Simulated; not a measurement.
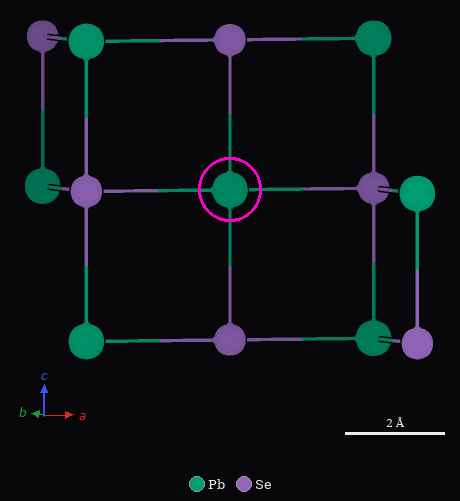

Perfect PbSe. The picture is a ball-and-stick view of the atoms within 5.4 Å of one point, in a slice 4.2 Å thick across the line of sight, seen from a free direction.

Theory: DFT, PBE, plane-wave PAW, default files, scalar-relativistic. (plane-wave cutoff 420 eV; k-point mesh 2 × 2 × 2; occupations fermi dirac; smearing width 0.01 eV; no spin polarisation) A uniform background neutralises the charged cell. The axes drawn are those of the host's conventional cell.

A lead atom is replaced by indium at the ringed place, in charge state +1. The supercell has 54 sites, and the atoms are relaxed at the host's cell.

> How do the neighbours respond?

In the host the Pb atom has 6 Se at 3.06 Å; the In atom ends with 6 Se at 2.86 Å. Of the host's atoms, a selenium atom moves furthest from its site, by 0.20 Å. Relaxing the atoms from the host's sites lowers the energy by 0.31 eV.

The relaxed defect, seen from the same direction:

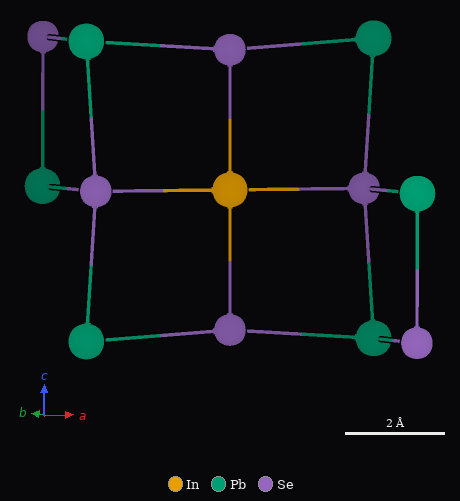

Limits of the set-up: the cell is charged, on a uniform background, and energies carry no finite-size correction.

A run of the calculation behind this (54 atoms in its input) took 6 min on 4 threads of Arm Neoverse V1, with a peak memory of 7.7 GiB. Launch command: `dft run input.yaml --threads 4 --pin off --max-ram 10240MiB --backend cpu --events-out ev --progress --plain --runs-dir out`. The machine was shared, and the program was a development build.
